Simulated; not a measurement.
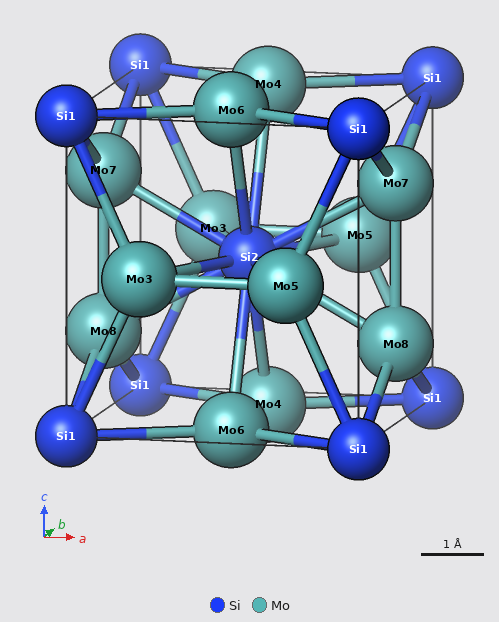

Fig. 1: The input geometry of the first run (ball-and-stick view of the cell of the calculation, seen slightly off an axis; atoms are numbered from 1 in the order of the input). An atom can appear more than once, as a periodic image.

## Mending a single-point calculation on Mo3Si

System: Mo3Si (P4₂/mmc, 8 atoms in the cell).
Method of the first run: DFT, PBEsol, plane waves, PAW, no spin polarisation.

The structure derives from an entry of the Crystallography Open Database. Some settings of this run were made unusual or wrong on purpose. Text and figures count atoms from 1; the logs count them from 0 in places.

### The input, the first run
```yaml
crystal:
  lattice:
    - [4.8615851677, 0.0, 0.0]
    - [0.0, 4.8615851677, 0.0]
    - [0.0, 0.0, 5.2505119811]
  atoms:
    - { symbol: Si, position: [0.0, 0.0, 0.0] }
    - { symbol: Si, position: [0.5, 0.5, 0.5] }
    - { symbol: Mo, position: [0.25, 0.0, 0.5] }
    - { symbol: Mo, position: [0.5, 0.75, 0.0] }
    - { symbol: Mo, position: [0.75, 0.0, 0.5] }
    - { symbol: Mo, position: [0.5, 0.25, 0.0] }
    - { symbol: Mo, position: [0.0, 0.5, 0.75] }
    - { symbol: Mo, position: [0.0, 0.5, 0.25] }
basis:
  ecutwfc: 420
kpoints:
  mp_grid: { grid: [1, 1, 1] }
hamiltonian:
  xc: pbesol
scf:
  occupations: { method: gaussian, width: 0.15 }
  max_iter: 75
output:
  forces: true
  eigenvalues: true
  stress: true
```

Command:
```bash
dft run input.yaml --threads 2 --pin off --max-ram 5120MiB --backend cpu --events-out ev --progress --plain --runs-dir out
```

Hardware: 2 threads of AMD EPYC (Zen 3), 189 GiB of memory available, shared host.

### Output, shortened to warnings, some set-up lines, iterations and results (the first run)
```
Basis set: ecut = 420 eV, 2437 PW (Γ), exchange–correlation on 72×72×72 points (8 copies of the dense FFT grid, shifted against one another)
Symmetry: 16 space group operations
k-points: 1
Initial density: superposition of atomic densities (neutral atoms: chi_scale 0, normalization atom), corrected by the library's trained network
[...]
SCF iter   1: F=—  HF=-30633.517712 eV  |F-HF|=—  |Δ(HF+E_count)|=         —  Δρ=3.05e-2  dr2=1.05e0  ethr=1.77e-3  ⟨swp⟩=5.0  Hψ=188  notcnv=0
SCF iter   2: F=—  HF=-30633.247504 eV  |F-HF|=—  |Δ(HF+E_count)|=   2.70e-1  Δρ=1.51e-2  dr2=2.85e-1  ethr=1.14e-3  ⟨swp⟩=2.0  Hψ=68  notcnv=0
SCF iter   3: F=—  HF=-30633.173322 eV  |F-HF|=—  |Δ(HF+E_count)|=   7.42e-2  Δρ=7.05e-3  dr2=6.56e-2  ethr=3.09e-4  ⟨swp⟩=2.0  Hψ=77  notcnv=0
SCF iter   4: F=—  HF=-30633.165731 eV  |F-HF|=—  |Δ(HF+E_count)|=   7.59e-3  Δρ=2.36e-3  dr2=9.11e-3  ethr=7.13e-5  ⟨swp⟩=2.0  Hψ=63  notcnv=0
SCF iter   5: F=—  HF=-30633.164835 eV  |F-HF|=—  |Δ(HF+E_count)|=   8.96e-4  Δρ=1.22e-3  dr2=2.70e-3  ethr=9.90e-6  ⟨swp⟩=1.0  Hψ=55  notcnv=0
SCF iter   6: F=—  HF=-30633.164510 eV  |F-HF|=—  |Δ(HF+E_count)|=   3.25e-4  Δρ=4.69e-4  dr2=3.97e-4  ethr=2.93e-6  ⟨swp⟩=1.0  Hψ=55  notcnv=0
SCF iter   7: F=—  HF=-30633.164466 eV  |F-HF|=—  |Δ(HF+E_count)|=   4.36e-5  Δρ=8.76e-5  dr2=1.31e-5  ethr=4.31e-7  ⟨swp⟩=2.0  Hψ=57  notcnv=0
SCF iter   8: F=—  HF=-30633.164508 eV  |F-HF|=—  |Δ(HF+E_count)|=   4.17e-5  Δρ=5.86e-6  dr2=6.52e-8  ethr=1.09e-10  ⟨swp⟩=9.0  Hψ=252  notcnv=0
SCF iter   9: F=-30633.164508 eV  HF=-30633.164508 eV  |F-HF|=4.76e-9  |Δ(HF+E_count)|=   1.33e-8  Δρ=1.55e-6  dr2=5.56e-9  ethr=7.09e-11  ⟨swp⟩=2.0  Hψ=193  notcnv=0
SCF 1 converged in 9 iterations: F = -30633.164508 eV  dr2 = 5.56e-9
SCF converged after 9 iterations
Free energy (F): -30633.164508 eV
Harris-Foulkes:  -30633.164508 eV  (|F-HF|=4.76e-9)
Internal energy: -30632.944176 eV  (E = F + TS)
E sigma→0 (E₀):  -30633.054342 eV
Entropy (-TS):   -0.220331 eV (-27.541 meV/atom)
Fermi energy:    19.670787 eV
--- Per-component energies (eV) ---
  E_band       = -456.889280
  E_kinetic    = 2727.947751
  E_local      = -5813.147763  (includes V_loc(G=0)·N_el)
  E_nonlocal   = 921.432004
  E_hartree    = 2024.959172
  E_xc         = -1203.935796
  E_vxc        = -1464.955629  (∫ρ·V_xc dr)
  E_paw        = -19862.383287  (= ΣΔE_a)
  E_vpaw       = -878.082731  (= ΣTr[D̂ρ^β])
  E_aug_tail   = 0.000252  (compensation charges beyond the density's cutoff)
  E_ewald      = -9429.135425
  E_core_change = 1.318917  (= ΣΔE_core)
  E_smearing   = -0.220331  (= −TS)
  E_closure    = -0.000000  (closes the sum)
  Σ components = -30633.164508   (vs F -30633.164508, Δ=0.00e0)
--- Forces (eV/Å), atoms counted from 1 ---
  atom   1  Si    -0.00000000     0.00000000     0.00000000
  atom   2  Si     0.00000000    -0.00000000     0.00000000
  atom   3  Mo     1.13195835     0.00000000     0.00000000
  atom   4  Mo     0.00000000     1.13195835     0.00000000
  atom   5  Mo    -1.13195835     0.00000000     0.00000000
  atom   6  Mo     0.00000000    -1.13195835     0.00000000
  atom   7  Mo    -0.00000000     0.00000000     0.00000000
  atom   8  Mo    -0.00000000     0.00000000     0.00000000
  max |Σ_I F_I| component: 4.44e-16 eV/Å
--- Stress (GPa, compression-positive) ---
      -23.304605       0.000000       0.000000
        0.000000     -23.304605       0.000000
        0.000000       0.000000     -17.591170
  P = ⅓ Tr σ = -21.4001 GPa (-214.001 kbar)
```

Diagnose this run and give a change of the input that cures it.

The input was spoiled on purpose: one k-point for a small cell (`kpoints.mp_grid.grid`). One point cannot sample the zone of a small cell. The run converged all the same; its numbers are those of the faulty input and shouldn't be used.

A run of the same system that converges differs from this input as follows (lines with − go, lines with + come):
```diff
-  mp_grid: { grid: [1, 1, 1] }
+  mp_grid: { grid: [8, 8, 8] }
-  max_iter: 75
```

### Output, shortened to warnings, some set-up lines, iterations and results (the second run)
```
Basis set: ecut = 420 eV, 2437 PW (Γ), exchange–correlation on 72×72×72 points (8 copies of the dense FFT grid, shifted against one another)
Symmetry: 16 space group operations
k-points: 75 of 512
Initial density: superposition of atomic densities (neutral atoms: chi_scale 0, normalization atom), corrected by the library's trained network
[...]
SCF iter   1: F=—  HF=-30629.876594 eV  |F-HF|=—  |Δ(HF+E_count)|=         —  Δρ=6.50e-3  dr2=4.11e-2  ethr=1.77e-3  ⟨swp⟩=5.3  Hψ=13999  notcnv=0
SCF iter   2: F=—  HF=-30629.869650 eV  |F-HF|=—  |Δ(HF+E_count)|=   6.94e-3  Δρ=3.36e-3  dr2=1.11e-2  ethr=4.47e-5  ⟨swp⟩=2.2  Hψ=5820  notcnv=0  defer=1
SCF iter   3: F=—  HF=-30629.866785 eV  |F-HF|=—  |Δ(HF+E_count)|=   2.87e-3  Δρ=4.49e-4  dr2=2.42e-4  ethr=1.21e-5  ⟨swp⟩=2.4  Hψ=6709  notcnv=0  defer=1
SCF iter   4: F=—  HF=-30629.866743 eV  |F-HF|=—  |Δ(HF+E_count)|=   4.17e-5  Δρ=8.29e-5  dr2=1.03e-5  ethr=2.64e-7  ⟨swp⟩=2.1  Hψ=5999  notcnv=0  defer=1
SCF iter   5: F=—  HF=-30629.866754 eV  |F-HF|=—  |Δ(HF+E_count)|=   1.05e-5  Δρ=1.58e-5  dr2=2.62e-7  ethr=1.11e-8  ⟨swp⟩=2.1  Hψ=6054  notcnv=0  defer=1
SCF iter   6: F=-30629.866754 eV  HF=-30629.866754 eV  |F-HF|=3.73e-9  |Δ(HF+E_count)|=   7.31e-8  Δρ=2.39e-6  dr2=6.94e-9  ethr=1.09e-10  ⟨swp⟩=8.4  Hψ=15917  notcnv=0
SCF 1 converged in 6 iterations: F = -30629.866754 eV  dr2 = 6.94e-9
SCF converged after 6 iterations
Free energy (F): -30629.866754 eV
Harris-Foulkes:  -30629.866754 eV  (|F-HF|=3.73e-9)
Internal energy: -30629.819006 eV  (E = F + TS)
E sigma→0 (E₀):  -30629.842880 eV
Entropy (-TS):   -0.047748 eV (-5.968 meV/atom)
Fermi energy:    18.262251 eV
--- Per-component energies (eV) ---
  E_band       = -467.360678
  E_kinetic    = 2727.312272
  E_local      = -5792.959095  (includes V_loc(G=0)·N_el)
  E_nonlocal   = 917.791900
  E_hartree    = 2010.661629
  E_xc         = -1203.752723
  E_vxc        = -1464.605200  (∫ρ·V_xc dr)
  E_paw        = -19861.056730  (= ΣΔE_a)
  E_vpaw       = -876.224876  (= ΣTr[D̂ρ^β])
  E_aug_tail   = 0.000249  (compensation charges beyond the density's cutoff)
  E_ewald      = -9429.135425
  E_core_change = 1.318917  (= ΣΔE_core)
  E_smearing   = -0.047748  (= −TS)
  E_closure    = -0.000000  (closes the sum)
  Σ components = -30629.866754   (vs F -30629.866754, Δ=0.00e0)
--- Forces (eV/Å), atoms counted from 1 ---
  atom   1  Si    -0.00000000     0.00000000     0.00000000
  atom   2  Si    -0.00000000    -0.00000000     0.00000000
  atom   3  Mo     0.11164121     0.00000000     0.00000000
  atom   4  Mo     0.00000000     0.11164121     0.00000000
  atom   5  Mo    -0.11164121     0.00000000     0.00000000
  atom   6  Mo     0.00000000    -0.11164121     0.00000000
  atom   7  Mo     0.00000000     0.00000000     0.00000000
  atom   8  Mo     0.00000000     0.00000000     0.00000000
  max |Σ_I F_I| component: 1.39e-17 eV/Å
--- Stress (GPa, compression-positive) ---
       -9.640463       0.000000       0.000000
        0.000000      -9.640463       0.000000
        0.000000       0.000000     -28.407758
  P = ⅓ Tr σ = -15.8962 GPa (-158.962 kbar)
```

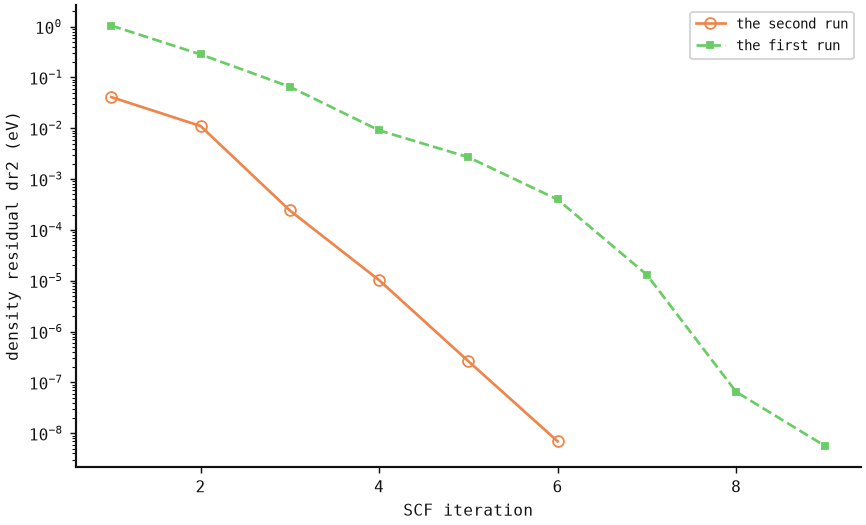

Fig. 2: Convergence of the two runs: density residual dr2 against the SCF iteration. The second run takes 6 iterations in all, and the first run takes 9.

### The two runs side by side

| quantity | the first run | the second run |
| --- | --- | --- |
| outcome | converged | converged |
| free energy per atom (eV) | −3829.1456 | −3828.7333 |
| energy per atom, smearing taken to zero (eV) | −3829.1318 | −3828.7304 |
| gap on the mesh (eV) | 0.00 | 0.00 |
| pressure (GPa) | −21.40 | −15.90 |
| largest force (eV/Å) | 1.132 | 0.112 |
| SCF iterations | 9 | 6 |
| irreducible k-points | 1 | 75 |
| plane waves at Γ | 2437 | 2437 |
| wall time (shared host) | 4.7 s | 40 s |

The free energy of the second run is 412.2 meV per atom higher, which comes mainly from the change of mesh; a solver setting shouldn't move a converged energy. The pressure goes from −21.40 to −15.90 GPa. The largest force goes from 1.132 to 0.112 eV/Å. The SCF takes 6 iterations against 9. The irreducible k-points go from 1 to 75. On the same kind of shared host the second run took about 8.6 times as long.
